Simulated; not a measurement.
Structure data:

```
Hf S
1.0
     3.35843    0.00000    0.00000
    -1.67921    2.90848    0.00000
     0.00000    0.00000    3.40749
Hf S
1 1
Direct
  0.00000 0.00000 0.00000
  0.66667 0.33333 0.50000
```

### What does this file describe?

Formula: HfS. Its lattice is primitive hexagonal, its space group P-6m2 (No. 187). The structure is of the kind named tungsten carbide (WC) type. It has 2 atoms to the cell (1 Hf, 1 S). The coordination shell of Hf holds six S in a trigonal prismatic arrangement at 2.58 Å. Each S atom is coordinated by six Hf in a trigonal prismatic arrangement at 2.58 Å. Not all metal-metal contacts are counted. The bonds build a three-dimensional framework.

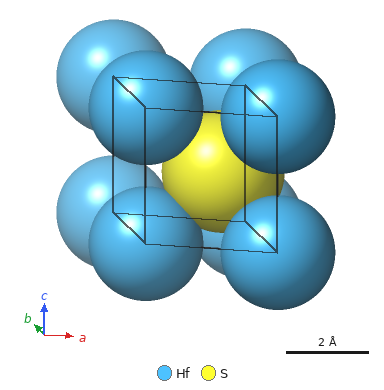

Space-filling drawing of the structure, looking slightly off an axis. The conventional unit cell is drawn as a box.

The structure was taken from a structure listed in the Materials Project. What is shown is the relaxed result from DFT PBEsol, scalar-relativistic, plane waves, PAW.

The PBEsol cell relaxation behind this (2 atoms in its input) took 39 s of wall time on one thread of Intel Xeon at 2.7 GHz, with a peak memory of 0.44 GiB. The host was shared, so the time is rough. The program was a development build.
